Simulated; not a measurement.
The structure in question:

```
Ti Al
1.0
     3.15630    0.00000    0.00000
     0.00000    3.15630    0.00000
     0.00000    0.00000    3.15630
Ti Al
1 1
Direct
  0.50000 0.50000 0.50000
  0.00000 0.00000 0.00000
```

Summarise the structure in words.

Answer. The structure is one of TiAl. It belongs to space group Pm-3m (No. 221) and has a primitive cubic lattice. Type of structure: caesium chloride (CsCl, B2) type. The cell comprises 1 formula unit: 1 Ti, 1 Al. The neighbours of Ti are eight Al in a cubic arrangement at 2.73 Å. Al is linked to eight Ti in a cubic arrangement at 2.73 Å. Some metal-metal contacts may not be counted. The bonds build a three-dimensional framework.

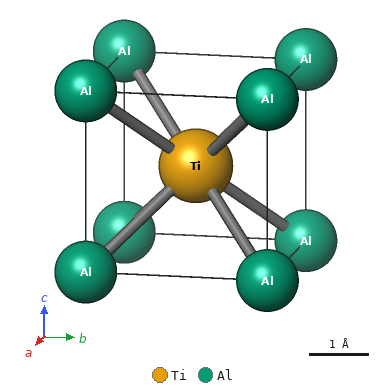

This ball-and-stick model is shown slightly off an axis. The wireframe shows the conventional unit cell. Colours: titanium orange, aluminium teal.

The model was built from a structure based on an entry of the Crystallography Open Database. The geometry is the end of a relaxation with the program, DFT PBEsol, scalar-relativistic, plane waves, PAW.

Run time: a run of the PBEsol cell relaxation behind this (2 atoms in its input) took 3.8 s (wall time) on 4 threads of Arm Neoverse V1, with a peak memory of 0.37 GiB. The host was shared, and the program was a development build.
